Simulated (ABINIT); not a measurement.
# Geometry relaxation, with input and output: C (part 2 of 2)

Continued. System: C (P6/mmm, 2 atoms in the cell). Method: Kohn-Sham DFT of a periodic cell, PBEsol, JTH PAW PBE v2.0, no spin polarisation (ABINIT 10.8.3); cutoff 517.02 eV, 12×12×3 k-mesh, fermi-dirac of 0.05 eV. The structure derives from a Materials Project entry.

Geometry of the input (Å; fractional positions):
```
2.4562  0.0000  0.0000
-1.2281  2.1271  0.0000
0.0000  0.0000  8.5238
C  0.6667  0.3333  0.0000
C  0.3333  0.6667  0.0000
```

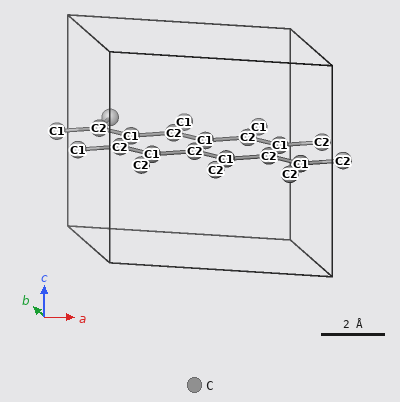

**Figure 1.** The geometry at step 1 of the log (ball-and-stick view of the 3 × 2 repeat of the cell, with the vacuum cut short, seen slightly off an axis; neighbours outside the cell are drawn fainter; atoms are numbered from 1 in the order of the input).

### The program's output, continued
```
     iter   Etot(hartree)      deltaE(h)  residm     nres2
 ETOT  1  -11.457366548368    -1.146E+01 1.203E-05 8.082E-04
 ETOT  2  -11.457349137621     1.741E-05 6.284E-06 1.356E-04
 ETOT  3  -11.457347283994     1.854E-06 3.755E-06 5.874E-05
 ETOT  4  -11.457347007733     2.763E-07 6.877E-06 3.144E-05
 ETOT  5  -11.457347954703    -9.470E-07 1.849E-06 1.628E-05
 ETOT  6  -11.457349402403    -1.448E-06 1.848E-06 6.518E-06
 ETOT  7  -11.457350641886    -1.239E-06 1.340E-06 1.859E-06
 ETOT  8  -11.457351018081    -3.762E-07 7.294E-07 3.507E-07
 ETOT  9  -11.457351116845    -9.876E-08 5.858E-07 3.131E-09
 ETOT 10  -11.457351117390    -5.452E-10 7.773E-08 4.478E-10

 At SCF step   10       nres2   =  4.48E-10 < tolvrs=  1.00E-09 =>converged.

 Cartesian components of stress tensor (hartree/bohr^3)
  sigma(1 1)= -7.16765354E-06  sigma(3 2)=  0.00000000E+00
  sigma(2 2)= -7.16765360E-06  sigma(3 1)=  0.00000000E+00
  sigma(3 3)=  4.80164610E-06  sigma(2 1)=  9.53681793E-15

--- !ResultsGS
iteration_state: {dtset: 1, itime: 2, icycle: 1, }
comment   : Summary of ground state results
lattice_vectors:
- [  4.6434588,   0.0000000,   0.0000000, ]
- [ -2.3217294,   4.0213533,   0.0000000, ]
- [  0.0000000,   0.0000000,  16.1052613, ]
lattice_lengths: [   4.64346,    4.64346,   16.10526, ]
lattice_angles: [ 90.000,  90.000, 120.000, ] # degrees, (23, 13, 12)
lattice_volume:   3.0073336E+02
convergence: {deltae: -5.452E-10, res2:  4.478E-10, residm:  7.773E-08, diffor: null, }
etotal    :  -1.14573511E+01
entropy   :   0.00000000E+00
fermie    :  -2.32944960E-02
cartesian_stress_tensor: # hartree/bohr^3
- [ -7.16765354E-06,   9.53681793E-15,   0.00000000E+00, ]
- [  9.53681793E-15,  -7.16765360E-06,   0.00000000E+00, ]
- [  0.00000000E+00,   0.00000000E+00,   4.80164610E-06, ]
pressure_GPa:   9.3497E-02
xred      :
- [  6.6667E-01,   3.3333E-01,  -5.0674E-33,  C]
- [  3.3333E-01,   6.6667E-01,   5.0674E-33,  C]
cartesian_forces: # hartree/bohr
- [ -6.95855048E-28,   1.74092576E-27,  -0.00000000E+00, ]
- [  6.95855048E-28,  -1.74092576E-27,  -0.00000000E+00, ]
force_length_stats: {min:   1.87484313E-27, max:   1.87484313E-27, mean:   1.87484313E-27, }
...

 Integrated electronic density in atomic spheres:
 ------------------------------------------------
 Atom  Sphere_radius  Integrated_density
    1        1.50737          2.75185520
    2        1.50737          2.75185520

---OUTPUT-----------------------------------------------------------------------

 Cartesian coordinates (xcart) [bohr]
  2.32172941461017E+00  1.34045110251134E+00 -8.16116915338309E-32
 -8.33701800654633E-12  2.68090220507015E+00  8.16116915338309E-32
 Reduced coordinates (xred)
  6.66666666666152E-01  3.33333333321531E-01 -5.06739320517127E-33
  3.33333333332819E-01  6.66666666654865E-01  5.06739320517127E-33
 Cartesian forces (fcart) [Ha/bohr]; max,rms= 1.74093E-27 1.08244E-27 (free atoms)
 -6.95855048280767E-28  1.74092576417062E-27 -0.00000000000000E+00
  6.95855048280767E-28 -1.74092576417062E-27 -0.00000000000000E+00
 Gradient of E wrt nuclear positions in reduced coordinates (gred)
  3.23117426778526E-27 -8.61646471409404E-27 -0.00000000000000E+00
 -3.23117426778526E-27  8.61646471409404E-27 -0.00000000000000E+00
 Scale of Primitive Cell (acell) [bohr]
  4.64345882920366E+00  4.64345882936628E+00  1.61052612713271E+01
 Real space primitive translations (rprimd) [bohr]
  4.64345882920366E+00  0.00000000000000E+00  0.00000000000000E+00
 -2.32172941465185E+00  4.02135330767641E+00  0.00000000000000E+00
  0.00000000000000E+00  0.00000000000000E+00  1.61052612713271E+01
 Unitary Cell Volume (ucvol) [Bohr^3]=  3.00733358861327E+02
 Angles (23,13,12)= [degrees]
  9.00000000000000E+01  9.00000000000000E+01  1.19999999999554E+02
 Lengths [Bohr]
  4.64345882920366E+00  4.64345882936628E+00  1.61052612713271E+01
 Stress tensor in cartesian coordinates (strten) [Ha/bohr^3]
 -7.16765353951415E-06  9.53681793467966E-15  0.00000000000000E+00
  9.53681793467966E-15 -7.16765360010360E-06  0.00000000000000E+00
  0.00000000000000E+00  0.00000000000000E+00  4.80164609831712E-06
 Total energy (etotal) [Ha]= -1.14573511173904E+01

 Difference of energy with previous step (new-old):
           Absolute (Ha)=-3.49074E-06
           Relative     =-3.04673E-07

--- Iteration: ( 3/60) Internal Cycle: (1/1)
--------------------------------------------------------------------------------

---SELF-CONSISTENT-FIELD CONVERGENCE--------------------------------------------

--- !BeginCycle
iteration_state: {dtset: 1, itime: 3, icycle: 1, }
solver: {iscf: 17, nstep: 100, nline: 4, wfoptalg: 10, }
tolerances: {tolvrs: 1.00E-09, }
...

     iter   Etot(hartree)      deltaE(h)  residm     nres2
 ETOT  1  -11.457370585410    -1.146E+01 5.390E-06 8.354E-04
 ETOT  2  -11.457358700262     1.189E-05 3.030E-06 1.241E-04
 ETOT  3  -11.457356868341     1.832E-06 2.746E-06 3.991E-05
 ETOT  4  -11.457356502131     3.662E-07 3.267E-06 1.972E-05
 ETOT  5  -11.457356850913    -3.488E-07 1.500E-06 1.037E-05
 ETOT  6  -11.457357740062    -8.891E-07 1.137E-06 4.479E-06
 ETOT  7  -11.457358496709    -7.566E-07 7.805E-07 1.276E-06
 ETOT  8  -11.457358745221    -2.485E-07 3.826E-07 3.171E-07
 ETOT  9  -11.457358817488    -7.227E-08 3.215E-07 3.297E-09
 ETOT 10  -11.457358818026    -5.379E-10 3.420E-08 3.129E-10

 At SCF step   10       nres2   =  3.13E-10 < tolvrs=  1.00E-09 =>converged.

 Cartesian components of stress tensor (hartree/bohr^3)
  sigma(1 1)=  9.79451013E-07  sigma(3 2)=  0.00000000E+00
  sigma(2 2)=  9.79450952E-07  sigma(3 1)=  0.00000000E+00
  sigma(3 3)=  4.88300744E-06  sigma(2 1)=  9.62859753E-15

--- !ResultsGS
iteration_state: {dtset: 1, itime: 3, icycle: 1, }
comment   : Summary of ground state results
lattice_vectors:
- [  4.6456994,   0.0000000,   0.0000000, ]
- [ -2.3228497,   4.0232937,   0.0000000, ]
- [  0.0000000,   0.0000000,  16.0976992, ]
lattice_lengths: [   4.64570,    4.64570,   16.09770, ]
lattice_angles: [ 90.000,  90.000, 120.000, ] # degrees, (23, 13, 12)
lattice_volume:   3.0088230E+02
convergence: {deltae: -5.379E-10, res2:  3.129E-10, residm:  3.420E-08, diffor: null, }
etotal    :  -1.14573588E+01
entropy   :   0.00000000E+00
fermie    :  -2.34628631E-02
cartesian_stress_tensor: # hartree/bohr^3
- [  9.79451013E-07,   9.62859753E-15,   0.00000000E+00, ]
- [  9.62859753E-15,   9.79450952E-07,   0.00000000E+00, ]
- [  0.00000000E+00,   0.00000000E+00,   4.88300744E-06, ]
pressure_GPa:  -6.7099E-02
xred      :
- [  6.6667E-01,   3.3333E-01,   2.9440E-31,  C]
- [  3.3333E-01,   6.6667E-01,  -2.9440E-31,  C]
cartesian_forces: # hartree/bohr
- [ -2.31839816E-28,  -1.74008614E-27,  -0.00000000E+00, ]
- [  2.31839816E-28,   1.74008614E-27,  -0.00000000E+00, ]
force_length_stats: {min:   1.75546276E-27, max:   1.75546276E-27, mean:   1.75546276E-27, }
...

 Integrated electronic density in atomic spheres:
 ------------------------------------------------
 Atom  Sphere_radius  Integrated_density
    1        1.50737          2.75126608
    2        1.50737          2.75126608

---OUTPUT-----------------------------------------------------------------------

 Cartesian coordinates (xcart) [bohr]
  2.32284968671971E+00  1.34109789191535E+00  4.73918704916020E-30
 -8.34083579001610E-12  2.68219578387819E+00 -4.73918704916020E-30
 Reduced coordinates (xred)
  6.66666666666152E-01  3.33333333321531E-01  2.94401515828500E-31
  3.33333333332819E-01  6.66666666654865E-01 -2.94401515828500E-31
 Cartesian forces (fcart) [Ha/bohr]; max,rms= 1.74009E-27 1.01352E-27 (free atoms)
 -2.31839816287602E-28 -1.74008614438689E-27 -0.00000000000000E+00
  2.31839816287602E-28  1.74008614438689E-27 -0.00000000000000E+00
 Gradient of E wrt nuclear positions in reduced coordinates (gred)
  1.07705808926175E-27  6.46234853557053E-27  0.00000000000000E+00
 -1.07705808926175E-27 -6.46234853557053E-27 -0.00000000000000E+00
 Scale of Primitive Cell (acell) [bohr]
  4.64569937342273E+00  4.64569937358543E+00  1.60976992113076E+01
 Real space primitive translations (rprimd) [bohr]
  4.64569937342273E+00  0.00000000000000E+00  0.00000000000000E+00
 -2.32284968676141E+00  4.02329367588851E+00  0.00000000000000E+00
  0.00000000000000E+00  0.00000000000000E+00  1.60976992113076E+01
 Unitary Cell Volume (ucvol) [Bohr^3]=  3.00882303766499E+02
 Angles (23,13,12)= [degrees]
  9.00000000000000E+01  9.00000000000000E+01  1.19999999999554E+02
 Lengths [Bohr]
  4.64569937342273E+00  4.64569937358543E+00  1.60976992113076E+01
 Stress tensor in cartesian coordinates (strten) [Ha/bohr^3]
  9.79451012999102E-07  9.62859753270933E-15  0.00000000000000E+00
  9.62859753270933E-15  9.79450951826681E-07  0.00000000000000E+00
  0.00000000000000E+00  0.00000000000000E+00  4.88300743852854E-06
 Total energy (etotal) [Ha]= -1.14573588180255E+01

 Difference of energy with previous step (new-old):
           Absolute (Ha)=-7.70064E-06
           Relative     =-6.72113E-07

 At Broyd/MD step   3, gradients are converged :
  max grad (force/stress) = 4.8830E-04 < tolmxf= 5.0000E-04 ha/bohr (free atoms)

================================================================================

 ----iterations are completed or convergence reached----

 Mean square residual over all n,k,spin=   35.925E-11; max=  34.197E-09
 reduced coordinates (array xred) for    2 atoms
       0.666666666666      0.333333333322      0.000000000000
       0.333333333333      0.666666666655     -0.000000000000
 rms dE/dt=  4.2175E-27; max dE/dt=  6.4623E-27; dE/dt below (all hartree)
    1      -0.000000000000      0.000000000000      0.000000000000
    2      -0.000000000000     -0.000000000000      0.000000000000

 cartesian coordinates (angstrom) at end:
    1      1.22919911773134     0.70967844151021     0.00000000000000
    2     -0.00000000000441     1.41935688304554    -0.00000000000000

 cartesian forces (hartree/bohr) at end:
    1     -0.00000000000000    -0.00000000000000    -0.00000000000000
    2      0.00000000000000     0.00000000000000    -0.00000000000000
 frms,max,avg= 1.0135169E-27 1.7400861E-27   0.000E+00  0.000E+00  0.000E+00 h/b

 cartesian forces (eV/Angstrom) at end:
    1     -0.00000000000000    -0.00000000000000    -0.00000000000000
    2      0.00000000000000     0.00000000000000    -0.00000000000000
 frms,max,avg= 5.2117134E-26 8.9478827E-26   0.000E+00  0.000E+00  0.000E+00 e/A
 length scales=  4.645699373423  4.645699373585 16.097699211308 bohr
              =  2.458398235454  2.458398235540  8.518535564816 angstroms
 Fermi (or HOMO) energy (hartree) =  -0.02346   Average Vxc (hartree)=  -0.18983
 Eigenvalues (hartree) for nkpt=  38  k points:
 kpt#   1, nband=  8, wtk=  0.00231, kpt=  0.0000  0.0000  0.0000 (reduced coord)
  -0.74223   -0.30667   -0.13370   -0.13370    0.08381    0.17108    0.22807    0.28331
      occupation numbers for kpt#   1
   2.00000    2.00000    2.00000    2.00000    0.00000    0.00000    0.00000    0.00000
 prteigrs : prtvol=0 or 1, do not print more k-points.

--- !EnergyTerms
iteration_state     : {dtset: 1, itime: 3, icycle: 1, }
comment             : Components of total free energy in Hartree
kinetic             :  6.81847168902655E+00
hartree             :  1.88390796746022E+01
xc                  : -4.23525767228005E+00
Ewald energy        :  9.03818573431454E+00
psp_core            :  2.32610360426342E-01
local_psp           : -4.36738165453956E+01
PAW spherical_terms :  1.52344414424562E+00
internal            : -1.14572826150604E+01
'-kT*entropy'       : -7.07576163602280E-05
total_energy        : -1.14573533726768E+01
total_energy_eV     : -3.11770467980602E+02
...

--- !EnergyTermsDC
iteration_state     : {dtset: 1, itime: 3, icycle: 1, }
comment             : '"Double-counting" decomposition of free energy'
band_energy         : -2.88005253417926E+00
Ewald energy        :  9.03818573431454E+00
psp_core            :  2.32610360426342E-01
xc_dc               : -1.86485832933041E+01
PAW spherical_terms :  8.00551672333305E-01
internal            : -1.14572880604092E+01
'-kT*entropy'       : -7.07576163602280E-05
total_energy_dc     : -1.14573588180255E+01
total_energy_dc_eV  : -3.11770616156089E+02
...

--- !EnergyTermsWithPAWCore
iteration_state     : {dtset: 1, itime: 3, icycle: 1, }
comment             : 'Components of total free energy, including PAW core contributions'
Total energy        : -7.58956008915165E+01
Total energy DC     : -7.58956063368652E+01
Total energy (eV)   : -2.06522451022988E+03
Total energy DC (eV): -2.06522465840536E+03
...

 Cartesian components of stress tensor (hartree/bohr^3)
  sigma(1 1)=  9.79451013E-07  sigma(3 2)=  0.00000000E+00
  sigma(2 2)=  9.79450952E-07  sigma(3 1)=  0.00000000E+00
  sigma(3 3)=  4.88300744E-06  sigma(2 1)=  9.62859753E-15

-Cartesian components of stress tensor (GPa)         [Pressure= -6.7099E-02 GPa]
- sigma(1 1)=  2.88164437E-02  sigma(3 2)=  0.00000000E+00
- sigma(2 2)=  2.88164419E-02  sigma(3 1)=  0.00000000E+00
- sigma(3 3)=  1.43663039E-01  sigma(2 1)=  2.83283120E-10

== END DATASET(S) ==============================================================
================================================================================

 -outvars: echo values of variables after computation  --------
            acell      4.6456993734E+00  4.6456993736E+00  1.6097699211E+01 Bohr
           etotal     -1.1457358818E+01
            fcart     -2.3183981629E-28 -1.7400861444E-27 -0.0000000000E+00
                       2.3183981629E-28  1.7400861444E-27 -0.0000000000E+00
            rprim      1.0000000000E+00  0.0000000000E+00  0.0000000000E+00
                      -4.9999999999E-01  8.6602540379E-01  0.0000000000E+00
                       0.0000000000E+00  0.0000000000E+00  1.0000000000E+00
           strten      9.7945101300E-07  9.7945095183E-07  4.8830074385E-06
                       0.0000000000E+00  0.0000000000E+00  9.6285975327E-15
           xangst      1.2291991177E+00  7.0967844151E-01  2.5078697829E-30
                      -4.4137802170E-12  1.4193568830E+00 -2.5078697829E-30
             xred      6.6666666667E-01  3.3333333332E-01  2.9440151583E-31
                       3.3333333333E-01  6.6666666665E-01 -2.9440151583E-31
 Calculation completed.
```

### Trajectory as extended XYZ (Å, eV, eV/Å), 3 frames, from step=0 to step=2
```
2
Lattice="2.4562 0.0000 0.0000 -1.2281 2.1271 0.0000 0.0000 0.0000 8.5238" Properties=species:S:1:pos:R:3:forces:R:3 step=0 energy=-311.77031
C     1.2281    0.7090    0.0000    0.0000   0.0000   0.0000
C     0.0000    1.4181    0.0000    0.0000   0.0000   0.0000
2
Lattice="2.4572 0.0000 0.0000 -1.2286 2.1280 0.0000 0.0000 0.0000 8.5225" Properties=species:S:1:pos:R:3:forces:R:3 step=1 energy=-311.77041
C     1.2286    0.7093    0.0000    0.0000   0.0000   0.0000
C     0.0000    1.4187    0.0000    0.0000   0.0000   0.0000
2
Lattice="2.4584 0.0000 0.0000 -1.2292 2.1290 0.0000 0.0000 0.0000 8.5185" Properties=species:S:1:pos:R:3:forces:R:3 step=2 energy=-311.77062
C     1.2292    0.7097    0.0000    0.0000   0.0000   0.0000
C     0.0000    1.4194    0.0000    0.0000   0.0000   0.0000
```

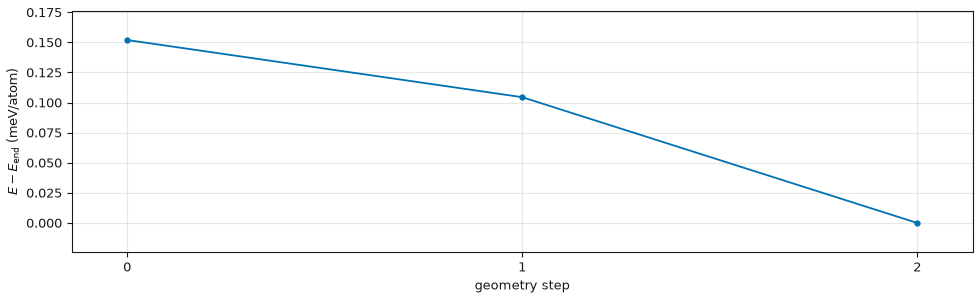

**Figure 2.** Progress of the relaxation, step by step (steps are counted from 0). The atoms keep their places relative to the cell (all moves are under 0.005 Å). The space group stays P6/mmm (No. 191). After 2 geometry steps the energy has fallen by 0.2 meV per atom. All forces vanish by symmetry, so only the cell relaxes. (Atoms are counted from 1 in the order of the input.)

Command: `abinit run.abi > log 2>&1`.
